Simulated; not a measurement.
## Run report: MgO, single-point calculation

System: MgO (P6₃/mmc, 4 atoms in the cell).
Method: DFT, PBE, plane waves, PAW, no spin polarisation.

The structure derives from a Materials Project entry. Some settings of this run were made unusual or wrong on purpose.

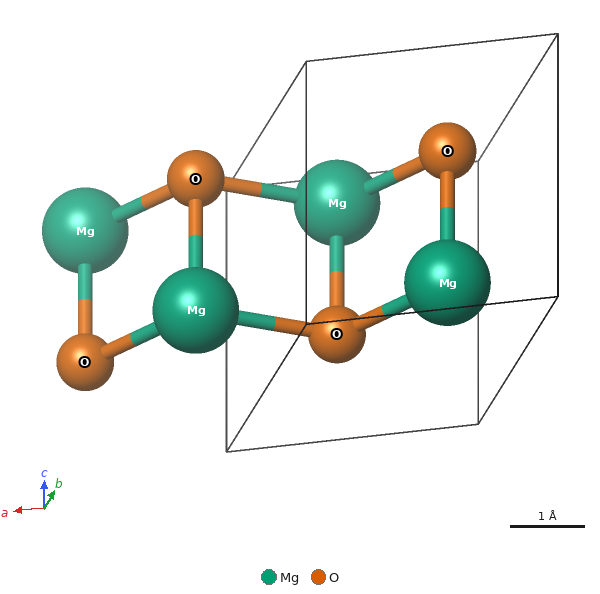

The input geometry (ball-and-stick view of the cell of the calculation, repeated 2 × 1 × 1, seen at an oblique angle). Near neighbours in the crystal (not all of them lie inside the picture): Mg has 5 O at 2.01 to 2.09 Å; O has 5 Mg at 2.01 to 2.09 Å.

**The input**
```yaml
crystal:
  lattice:
    - [3.4863778627, 0.0, 0.0]
    - [-1.7431889314, 3.0192917963, 0.0]
    - [0.0, 0.0, 4.17804122]
  atoms:
    - { symbol: Mg, position: [0.6666666667, 0.3333333333, 0.75] }
    - { symbol: Mg, position: [0.3333333333, 0.6666666667, 0.25] }
    - { symbol: O, position: [0.6666666667, 0.3333333333, 0.25] }
    - { symbol: O, position: [0.3333333333, 0.6666666667, 0.75] }
basis:
  ecutwfc: 420
kpoints:
  mp_grid: { grid: [6, 6, 6] }
hamiltonian:
  xc: pbe
scf:
  occupations: { method: gaussian, width: 0.05 }
  mixing: { algorithm: anderson, beta: 0.001, ndim: 1 }
  max_iter: 50
output:
  forces: true
  eigenvalues: true
  stress: true
```

Hardware: 1 thread of Intel Xeon @ 2.50GHz (Skylake/Cascade Lake), 189 GiB of memory available, shared host.

Run as:
```bash
dft run input.yaml --threads 1 --pin off --max-ram 2560MiB --backend cpu --events-out ev --progress --plain --runs-dir out
```

**What the program printed**
```
Engine: dft, x86_64-unknown-linux-gnu
Pseudopotentials: kind: paw
Pseudopotential: Mg, paw, valence charge 10, recommended cutoff 420 eV (normal), Mg.paw
Pseudopotential: O, paw, valence charge 6, recommended cutoff 420 eV (normal), O.paw
Functional definition: PBE
  parameter kappa = 0.804
  parameter beta = 0.06672455060314922
  exchange = pbe_x(kappa = kappa, mu = beta*pi^2/3)
  correlation = pbe_c(beta = beta)
Crystal: 4 atoms, lattice volume = 43.980 Å³
Basis set: ecut = 420 eV, 823 PW (Γ), exchange–correlation on 48×48×60 points (8 copies of the dense FFT grid, shifted against one another)
Bands: 20, of which v1, the nominal top of the filled ones, is band 16 counted from 1 (15 counted from 0)
Symmetry: 24 space group operations
Space group: P63/mmc (ITA 194), of the structure as read, at distance tolerance 3.5e-5 Å
k-points: 28 of 216
Non-local potential: Mg, projectors of the file, l = 0: 3, l = 1: 2, l = 2: 1
Non-local potential: O, projectors of the file, l = 0: 2, l = 1: 2, l = 2: 1
PAW form: soft (Blöchl's): semilocal exchange-correlation on the pseudo side does not see the compensation charge
PAW one-centre angular grid: Mg, 110 points (default); XC on 64 Gauss nodes
PAW one-centre angular grid: O, 110 points (default); XC on 64 Gauss nodes
Initial density: superposition of atomic densities (neutral atoms: chi_scale 0, normalization atom), corrected by the library's trained network
Initial wavefunctions: pseudopotential atomic-orbital guess
Functional: x = pbe(κ = 0.804, μ = 0.2195149727645171), c = pbe(β = 0.06672455060314922)
SCF iter   1: F=—  HF=-4988.117406 eV  |F-HF|=—  |Δ(HF+E_count)|=         —  Δρ=1.19e-3  dr2=2.73e-4  ethr=1.77e-3  ⟨swp⟩=5.5  Hψ=2594  notcnv=0
preconditioner: auto → Resta (q_TF=auto, 2.587 Å⁻¹)  ε∞=3.2  [insulator: Δε(μ)=3.447 eV  Ē_g=15.032 eV  σ=0.050 eV  W_gap=1.00  n_scr=20 (ndim 1)  ℏωp=22.4 eV  f_vac=0.058  D(μ)=0.00/eV (n_scr^D=0)  ε∞_Penn≈3.2]
SCF iter   2: F=—  HF=-4988.117195 eV  |F-HF|=—  |Δ(HF+E_count)|=   2.11e-4  Δρ=1.14e-3  dr2=2.52e-4  ethr=8.53e-7  ⟨swp⟩=2.2  Hψ=1207  notcnv=0
SCF iter   3: F=—  HF=-4988.117195 eV  |F-HF|=—  |Δ(HF+E_count)|=   1.71e-7  Δρ=1.14e-3  dr2=2.52e-4  ethr=7.88e-7  ⟨swp⟩=1.0  Hψ=560  notcnv=0
SCF iter   4: F=—  HF=-4988.117194 eV  |F-HF|=—  |Δ(HF+E_count)|=   8.18e-7  Δρ=1.14e-3  dr2=2.51e-4  ethr=7.87e-7  ⟨swp⟩=1.0  Hψ=560  notcnv=0
SCF iter   5: F=—  HF=-4988.117195 eV  |F-HF|=—  |Δ(HF+E_count)|=   9.69e-7  Δρ=1.13e-3  dr2=2.51e-4  ethr=7.86e-7  ⟨swp⟩=1.0  Hψ=560  notcnv=0
SCF iter   6: F=—  HF=-4988.117195 eV  |F-HF|=—  |Δ(HF+E_count)|=   3.94e-7  Δρ=1.13e-3  dr2=2.50e-4  ethr=7.84e-7  ⟨swp⟩=1.0  Hψ=560  notcnv=0
SCF iter   7: F=—  HF=-4988.117196 eV  |F-HF|=—  |Δ(HF+E_count)|=   6.67e-7  Δρ=1.13e-3  dr2=2.50e-4  ethr=7.83e-7  ⟨swp⟩=1.0  Hψ=560  notcnv=0
SCF iter   8: F=—  HF=-4988.117197 eV  |F-HF|=—  |Δ(HF+E_count)|=   1.11e-6  Δρ=1.13e-3  dr2=2.49e-4  ethr=7.81e-7  ⟨swp⟩=1.0  Hψ=560  notcnv=0
SCF iter   9: F=—  HF=-4988.117198 eV  |F-HF|=—  |Δ(HF+E_count)|=   5.73e-7  Δρ=1.13e-3  dr2=2.49e-4  ethr=7.80e-7  ⟨swp⟩=1.0  Hψ=560  notcnv=0
SCF iter  10: F=—  HF=-4988.117199 eV  |F-HF|=—  |Δ(HF+E_count)|=   9.25e-7  Δρ=1.13e-3  dr2=2.48e-4  ethr=7.78e-7  ⟨swp⟩=1.0  Hψ=560  notcnv=0
SCF iter  11: F=—  HF=-4988.117200 eV  |F-HF|=—  |Δ(HF+E_count)|=   1.20e-6  Δρ=1.13e-3  dr2=2.48e-4  ethr=7.76e-7  ⟨swp⟩=1.0  Hψ=560  notcnv=0
SCF iter  12: F=—  HF=-4988.117201 eV  |F-HF|=—  |Δ(HF+E_count)|=   7.25e-7  Δρ=1.13e-3  dr2=2.47e-4  ethr=7.75e-7  ⟨swp⟩=1.0  Hψ=560  notcnv=0
SCF iter  13: F=—  HF=-4988.117202 eV  |F-HF|=—  |Δ(HF+E_count)|=   1.01e-6  Δρ=1.12e-3  dr2=2.47e-4  ethr=7.73e-7  ⟨swp⟩=1.0  Hψ=560  notcnv=0
SCF iter  14: F=—  HF=-4988.117200 eV  |F-HF|=—  |Δ(HF+E_count)|=   1.61e-6  Δρ=1.12e-3  dr2=2.46e-4  ethr=7.72e-7  ⟨swp⟩=1.0  Hψ=560  notcnv=0
SCF iter  15: F=—  HF=-4988.117202 eV  |F-HF|=—  |Δ(HF+E_count)|=   2.08e-6  Δρ=1.12e-3  dr2=2.46e-4  ethr=7.70e-7  ⟨swp⟩=1.0  Hψ=560  notcnv=0
SCF iter  16: F=—  HF=-4988.117202 eV  |F-HF|=—  |Δ(HF+E_count)|=   1.82e-7  Δρ=1.12e-3  dr2=2.45e-4  ethr=7.69e-7  ⟨swp⟩=1.0  Hψ=560  notcnv=0
SCF iter  17: F=—  HF=-4988.117203 eV  |F-HF|=—  |Δ(HF+E_count)|=   4.84e-7  Δρ=1.12e-3  dr2=2.45e-4  ethr=7.67e-7  ⟨swp⟩=1.0  Hψ=560  notcnv=0
SCF iter  18: F=—  HF=-4988.117204 eV  |F-HF|=—  |Δ(HF+E_count)|=   1.44e-6  Δρ=1.12e-3  dr2=2.45e-4  ethr=7.66e-7  ⟨swp⟩=1.0  Hψ=560  notcnv=0
SCF iter  19: F=—  HF=-4988.117205 eV  |F-HF|=—  |Δ(HF+E_count)|=   8.24e-7  Δρ=1.12e-3  dr2=2.44e-4  ethr=7.64e-7  ⟨swp⟩=1.0  Hψ=560  notcnv=0
SCF iter  20: F=—  HF=-4988.117205 eV  |F-HF|=—  |Δ(HF+E_count)|=   2.02e-7  Δρ=1.12e-3  dr2=2.44e-4  ethr=7.63e-7  ⟨swp⟩=1.0  Hψ=560  notcnv=0
SCF iter  21: F=—  HF=-4988.117206 eV  |F-HF|=—  |Δ(HF+E_count)|=   8.51e-7  Δρ=1.12e-3  dr2=2.43e-4  ethr=7.61e-7  ⟨swp⟩=1.0  Hψ=560  notcnv=0
SCF iter  22: F=—  HF=-4988.117207 eV  |F-HF|=—  |Δ(HF+E_count)|=   1.14e-6  Δρ=1.11e-3  dr2=2.43e-4  ethr=7.60e-7  ⟨swp⟩=1.0  Hψ=560  notcnv=0
SCF iter  23: F=—  HF=-4988.117208 eV  |F-HF|=—  |Δ(HF+E_count)|=   5.52e-7  Δρ=1.11e-3  dr2=2.42e-4  ethr=7.58e-7  ⟨swp⟩=1.0  Hψ=560  notcnv=0
SCF iter  24: F=—  HF=-4988.117208 eV  |F-HF|=—  |Δ(HF+E_count)|=   3.03e-7  Δρ=1.11e-3  dr2=2.42e-4  ethr=7.57e-7  ⟨swp⟩=1.0  Hψ=560  notcnv=0
SCF iter  25: F=—  HF=-4988.117209 eV  |F-HF|=—  |Δ(HF+E_count)|=   7.02e-7  Δρ=1.11e-3  dr2=2.41e-4  ethr=7.55e-7  ⟨swp⟩=1.0  Hψ=560  notcnv=0
SCF iter  26: F=—  HF=-4988.117203 eV  |F-HF|=—  |Δ(HF+E_count)|=   5.40e-6  Δρ=1.11e-3  dr2=2.41e-4  ethr=7.54e-7  ⟨swp⟩=1.0  Hψ=560  notcnv=0
SCF iter  27: F=—  HF=-4988.117206 eV  |F-HF|=—  |Δ(HF+E_count)|=   2.31e-6  Δρ=1.11e-3  dr2=2.40e-4  ethr=7.52e-7  ⟨swp⟩=1.0  Hψ=560  notcnv=0
SCF iter  28: F=—  HF=-4988.117207 eV  |F-HF|=—  |Δ(HF+E_count)|=   9.94e-7  Δρ=1.11e-3  dr2=2.40e-4  ethr=7.51e-7  ⟨swp⟩=1.0  Hψ=560  notcnv=0
SCF iter  29: F=—  HF=-4988.117207 eV  |F-HF|=—  |Δ(HF+E_count)|=   7.30e-7  Δρ=1.11e-3  dr2=2.39e-4  ethr=7.49e-7  ⟨swp⟩=1.0  Hψ=560  notcnv=0
SCF iter  30: F=—  HF=-4988.117208 eV  |F-HF|=—  |Δ(HF+E_count)|=   3.34e-7  Δρ=1.11e-3  dr2=2.39e-4  ethr=7.48e-7  ⟨swp⟩=1.0  Hψ=560  notcnv=0
SCF iter  31: F=—  HF=-4988.117667 eV  |F-HF|=—  |Δ(HF+E_count)|=   4.59e-4  Δρ=1.11e-3  dr2=2.41e-4  ethr=7.46e-7  ⟨swp⟩=1.7  Hψ=1721  notcnv=0
Mixer restart at iter 31: flushing history
iteration 31: the SCF's residuals had fallen too slowly under its mixing. It goes on by minimising its free energy, and can end on another state than longer mixing would; under `scf.algorithm: density_mixing` no SCF does so, but by `scf.convergence.dm_fallback`
SCF iter  32: F=—  HF=-4988.117952 eV  |F-HF|=—  |Δ(HF+E_count)|=   2.85e-4  Δρ=3.26e-4  dr2=2.53e-5  ethr=7.46e-7  ⟨swp⟩=3.0  Hψ=3546  notcnv=0
SCF iter  33: F=—  HF=-4988.117941 eV  |F-HF|=—  |Δ(HF+E_count)|=   1.15e-5  Δρ=5.24e-5  dr2=5.15e-7  ethr=7.92e-8  ⟨swp⟩=2.0  Hψ=2061  notcnv=0
SCF iter  34: F=-4988.117940 eV  HF=-4988.117940 eV  |F-HF|=1.12e-10  |Δ(HF+E_count)|=   2.30e-7  Δρ=1.68e-6  dr2=4.85e-10  ethr=3.13e-10  ⟨swp⟩=3.0  Hψ=1871  notcnv=0
SCF iter  35: F=-4988.117940 eV  HF=-4988.117940 eV  |F-HF|=1.10e-10  |Δ(HF+E_count)|=  3.64e-12  Δρ=1.68e-6  dr2=4.86e-10  ethr=1.52e-12  ⟨swp⟩=1.7  Hψ=1877  notcnv=0
SCF 1 converged in 35 iterations: F = -4988.117940 eV  dr2 = 4.86e-10
  greatest PAW one-centre occupation: 1.000 electrons in one spin orbital (limit 2), on the Mg atom at site 1 (counted from 0), in its partial waves of l = 0
```

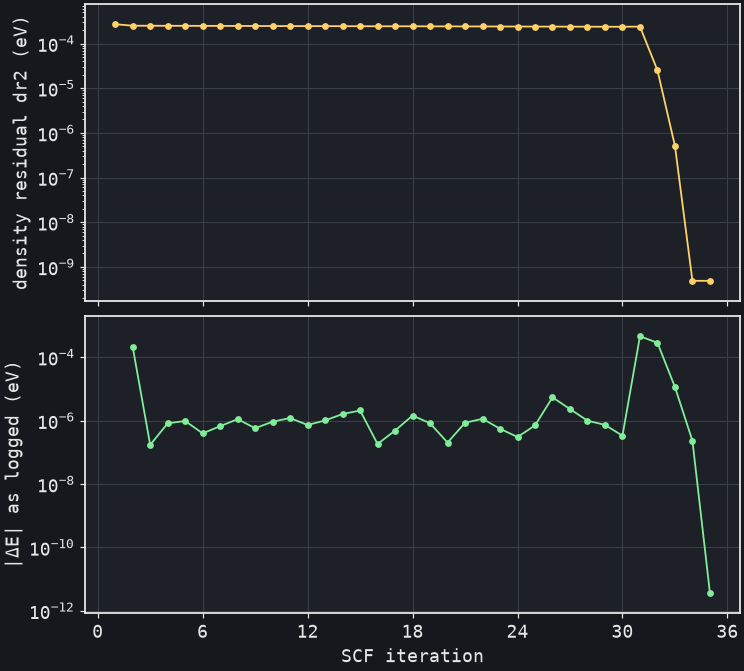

Convergence of the self-consistent field: density residual dr2 and size of the energy change against the SCF iteration. The residual lingers near 2.5 × 10⁻⁴ from about step 1 to 31 before it falls again.

```
SCF converged after 35 iterations
Free energy (F): -4988.117940 eV
Harris-Foulkes:  -4988.117940 eV  (|F-HF|=1.10e-10)
Internal energy: -4988.117940 eV  (E = F + TS)
E sigma→0 (E₀):  -4988.117940 eV
Fermi energy:    7.939719 eV
--- Per-component energies (eV) ---
  E_band       = -645.564641
  E_kinetic    = 510.509392
  E_local      = -3647.176630  (includes V_loc(G=0)·N_el)
  E_nonlocal   = 285.883583
  E_hartree    = 1299.377501
  E_xc         = -209.912124
  E_vxc        = -268.892145  (∫ρ·V_xc dr)
  E_paw        = -899.958192  (= ΣΔE_a)
  E_vpaw       = -124.648486  (= ΣTr[D̂ρ^β])
  E_aug_tail   = 0.004993  (compensation charges beyond the density's cutoff)
  E_ewald      = -2326.846465
  E_smearing   = -0.000000  (= −TS)
  E_closure    = 0.000000  (closes the sum)
  Σ components = -4988.117940   (vs F -4988.117940, Δ=0.00e0)
--- Forces (eV/Å), atoms counted from 1 ---
  atom   1  Mg     0.00000000     0.00000000     0.00000000
  atom   2  Mg    -0.00000000    -0.00000000     0.00000000
  atom   3  O     -0.00000000     0.00000000     0.00000000
  atom   4  O      0.00000000    -0.00000000     0.00000000
  max |Σ_I F_I| component: 1.68e-17 eV/Å
--- Stress (GPa, compression-positive) ---
        4.179639      -0.000000       0.000000
        0.000000       4.179639       0.000000
        0.000000       0.000000       5.264879
  P = ⅓ Tr σ = 4.5414 GPa (45.414 kbar)
--- Band table (eV; the first three rows and the last of 28) ---
  k-point 0: bands = ["-66.0416", "-66.0291", "-32.8278", "-32.8096", "-32.8096", "-32.7823", "-32.7823", "-32.7521", "-10.7174", "-9.3221", "2.6001", "4.4864", "4.4864", "5.4100", "5.4100", "6.2120", "9.6674", "15.7284", "18.4826", "18.7908"]
  k-point 1: bands = ["-66.0407", "-66.0299", "-32.8233", "-32.8077", "-32.8077", "-32.7841", "-32.7841", "-32.7578", "-10.6220", "-9.4113", "2.7204", "4.5429", "4.5429", "5.3430", "5.3430", "5.7056", "10.2113", "15.2156", "18.6937", "18.6937"]
  k-point 2: bands = ["-66.0384", "-66.0322", "-32.8107", "-32.8027", "-32.8027", "-32.7890", "-32.7890", "-32.7729", "-10.3615", "-9.6599", "3.1093", "4.7026", "4.7026", "4.7260", "5.1644", "5.1644", "11.3600", "14.0570", "18.7161", "18.7161"]
  k-point 27: bands = ["-66.0345", "-66.0345", "-32.8384", "-32.8384", "-32.8045", "-32.8045", "-32.7623", "-32.7623", "-9.6653", "-9.6653", "2.6208", "2.6208", "3.7497", "3.7497", "5.8318", "5.8318", "14.3795", "14.3795", "17.1190", "17.1190"]
```

**What the run reported**

| quantity | value |
| --- | --- |
| outcome | converged |
| space group (tolerance 0.01 Å) | P6₃/mmc (194) |
| electrons treated | 32 |
| free energy | −4988.1179 eV |
| Fermi energy | 7.940 eV |
| gap on the k-point mesh | 3.46 eV |
| pressure | 4.54 GPa |
| largest force (length of the vector) | under 0.001 eV/Å |
| wall time | 11 s |
| peak memory | 0.34 GiB |

A setting was made wrong on purpose: mixing far too weak (`scf.mixing`). It hardly changed the energy here: the run converged to that of the sound run within 1 meV per atom.
